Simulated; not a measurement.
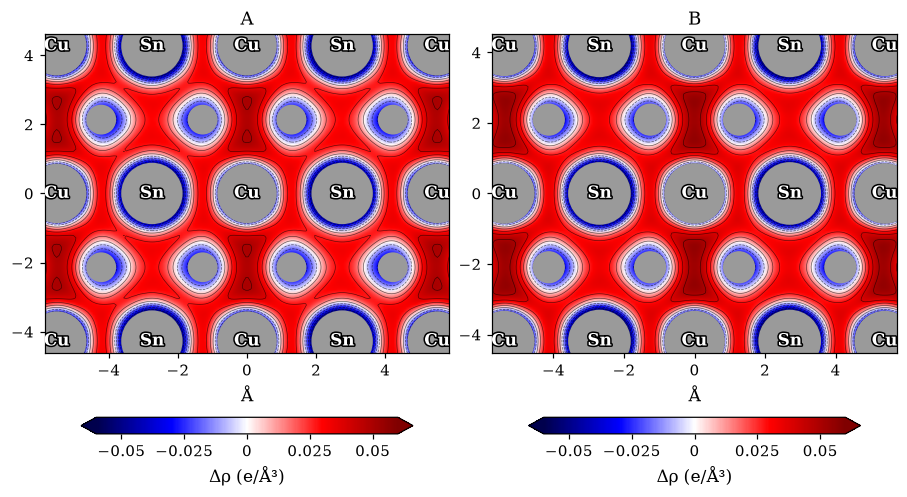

Cu₃Sn: deformation density on the (100) plane of the conventional cell at two volumes, with the same fractional coordinates and one colour scale. Grey discs cover the cores. Panel B has 94 % of the volume of panel A.

Space group P6_3/mmc. The cell comes from a database of computed structures, not from a measurement.

Method: DFT r2SCAN, scalar-relativistic, plane waves, PAW.

### What changes between the database cell and the scaled one?

From A to B, Cu–Sn goes from 2.73 to 2.67 Å, and Δρ at its midpoint stays at +0.03 e/Å³.
The pressure is 0.1 GPa in A and 9.4 GPa in B.
The rearranged charge is 0.22 e an atom in A and 0.23 e in B.

Cost: of two timed runs behind this (inputs of 8 atoms), the shorter took 2.2 min of wall time and the longer 2.3 min, on 2 threads of Arm Neoverse N1. The hosts were shared with other jobs. The program was a development build.
